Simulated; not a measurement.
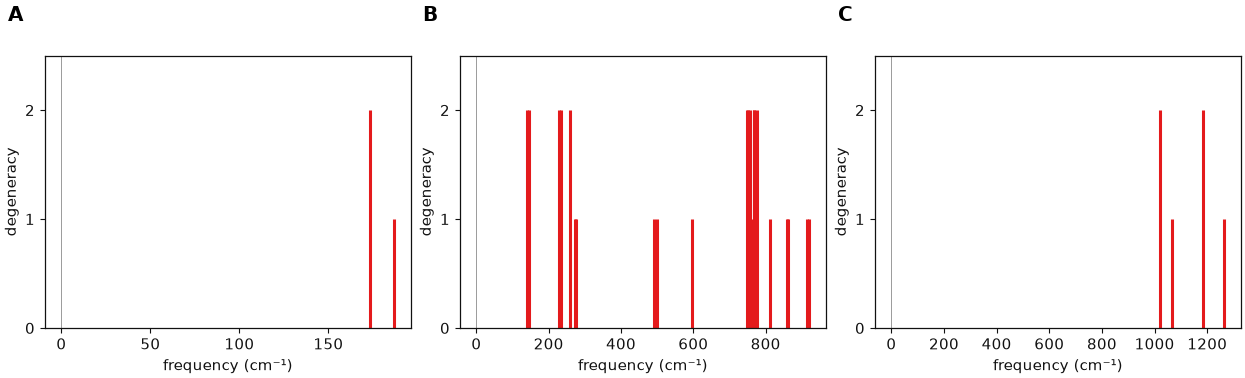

Each panel shows the zone-centre optical phonon frequencies (the three acoustic modes are left out) for one of these solids: SiC, P6_3mc (No. 186), 10.5 Å³/atom; TiRh, P4/mmm (No. 123), 15.0 Å³/atom; ZrH₂, I4/mmm (No. 139), 9.2 Å³/atom.

Computed with an electronic-structure code: harmonic phonon frequencies at the zone centre with atoms at rest in the given cell, without the long-range term of polar modes, the three translations left out, imaginary frequencies are negative; plane waves with PAW datasets, Γ-centred k mesh. Level: PBE, no spin polarisation.

### Which panel belongs to which solid?

A is TiRh (modes from 173.1 to 187.0 cm⁻¹); B is SiC (modes from 140.5 to 920.6 cm⁻¹); C is ZrH₂ (modes from 1020.3 to 1264.6 cm⁻¹).

For TiRh, limits of the calculation: metal sensitive to the k mesh.

For ZrH₂, limits of the calculation: metal sensitive to the k mesh.

Timing: 3 timed runs behind this (PBE phonon) took 1.9 to 9.6 min of wall time each, on one thread of various Arm Neoverse and Intel Xeon processors. The hosts were shared, and the program was a development build.
